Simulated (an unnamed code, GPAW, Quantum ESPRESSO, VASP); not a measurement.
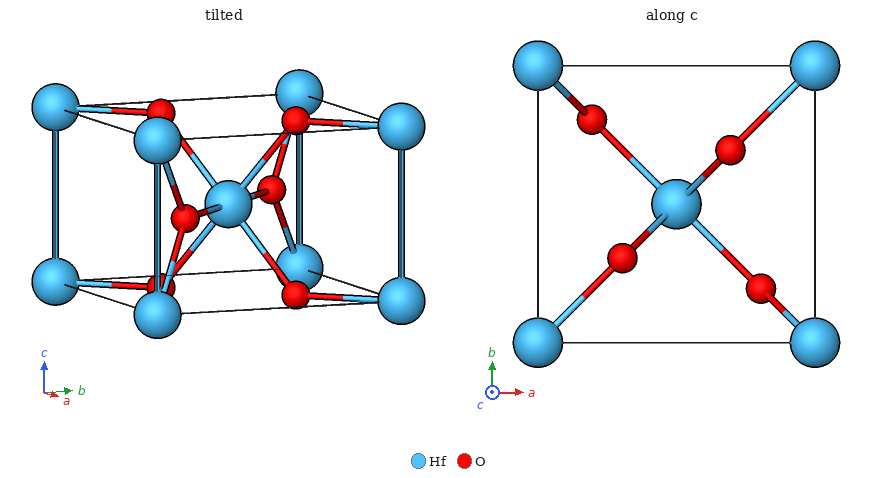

HfO₂, rutile, space group P4₂/mnm (No. 136), a = 4.814 Å, b = 4.814 Å, c = 3.205 Å, α = 90.00°, β = 90.00°, γ = 90.00°. Ball-and-stick drawing of the structure, looking slightly off an axis and along the c axis. The conventional unit cell is outlined; an atom on or near a face, edge or corner is repeated at each equivalent position. The cell is a structure listed in the Materials Project. Other forms of this composition are known.

One fixed geometry in four programs or potential sets. Alike in all runs: functional PBE; k mesh 6 × 6 × 8 on the run's cell of 6 atoms; occupations fermi-dirac, width 0.05 eV; no spin polarisation; no spin-orbit coupling.

| program | gap (eV) | pressure (GPa) |
| --- | --- | --- |
| Quantum ESPRESSO (SSSP 1.3 efficiency) | 4.03 | 6.6 |
| unnamed-code LAPW (all-electron) | 4.04 | 8.6 |
| VASP (PBE potentials, release 64 Hf_pv, O) | ? | ? |
| GPAW (PAW data 1.2.1) | 4.00 | 9.5 |

What does VASP (PBE potentials, release 64 Hf_pv, O) give?

Answer. A gap of 3.98 eV and a pressure of 5.6 GPa. The other rows span 4.00 to 4.04 eV and 6.6 to 9.5 GPa.

Is this cell larger or smaller than the equilibrium cell of this functional?

Answer. Smaller: all pressures given are positive (5.6 to 9.5 GPa), so its volume would grow.

Gaps are the least found among the computed k-points, which can miss the band edges. Plane-wave pressures hold the error of each finite cutoff.

Caveat: spin-orbit coupling is left out, which shifts the gaps of compounds of heavy elements.

Run times:

|  | Quantum ESPRESSO | unnamed code | VASP | GPAW |
| --- | --- | --- | --- | --- |
| wall time | - | 49 s | - | - |
| run on | 1 thread | 4 threads | 1 core | 1 thread |
| processor | Arm Neoverse V2 | Arm Neoverse V1 | Intel Xeon Platinum 8488C (Sapphire Rapids) | AMD EPYC 7R43 (Zen 3) |
| launch command | `OMP_NUM_THREADS=1 pw.x -in pw.in > pw.out` | `dft run input.yaml --threads 4 --pin off --max-ram 12288MiB --backend cpu --events-out ev --progress --plain --runs-dir out` | `mpirun -np 1 vasp_std > vasp.out` | `OMP_NUM_THREADS=1 python run.py` |

Each run was timed once on a host shared with other jobs, which can slow it. A time includes anything else that the run computed. The unnamed code was a development build. Quantum ESPRESSO was version 7.5.
